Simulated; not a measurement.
Given this structure:

```cif
data_structure
_symmetry_space_group_name_H-M 'I 4/m m m'
_symmetry_Int_Tables_number 139
_cell_length_a 3.5182
_cell_length_b 3.5182
_cell_length_c 6.1555
_cell_angle_alpha 90.000
_cell_angle_beta 90.000
_cell_angle_gamma 90.000
_cell_volume 76.19
loop_
_atom_site_label
_atom_site_type_symbol
_atom_site_symmetry_multiplicity
_atom_site_Wyckoff_symbol
_atom_site_fract_x
_atom_site_fract_y
_atom_site_fract_z
_atom_site_occupancy
Sr1 Sr 2 a 0.00000 0.00000 0.00000 1
C1 C 4 e 0.00000 0.00000 0.40016 1
```

**Summarise the structure in words.**

This is SrC2. The atoms follow space group I4/mmm (No. 139); the Bravais lattice is body-centred tetragonal. Cell content: 2 Sr, 4 C, that is 2 formula units. About every Sr there are ten C at 2.46 to 2.56 Å. C bonds to five Sr and one C (2.46 to 2.56 Å to Sr, 1.23 Å to C). The bonds build a three-dimensional framework.

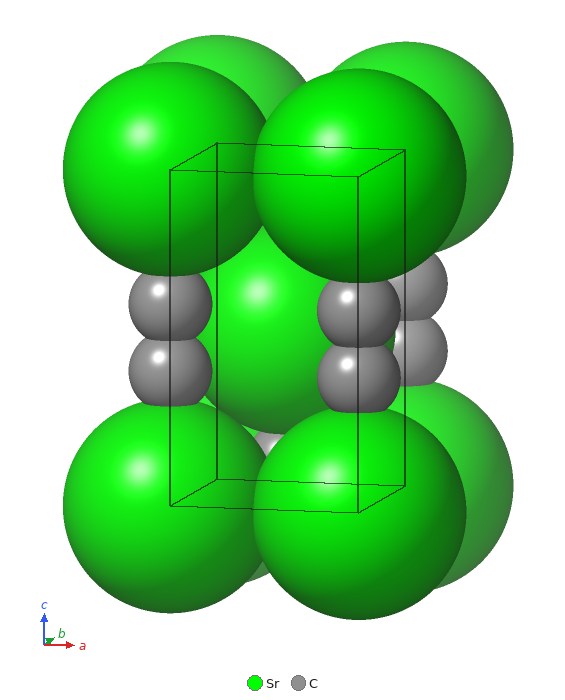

Structure drawing (space-filling), viewed slightly off an axis. The frame is the conventional unit cell; atoms at its boundary are shown with their periodic copies.

The structure was taken from a structure as deposited in the Crystallography Open Database. It was relaxed with DFT r2SCAN, scalar-relativistic, plane waves, PAW under a constraint or pressure on the cell, so some stress remains.

At this level of theory the cell isn't at rest (compressed, at 50 GPa), so its distances can differ from those at equilibrium, the more so the softer the solid.

Run time: the run behind this (3 atoms in its input) took 34 s on one thread (processor not recorded). The program was a development build.
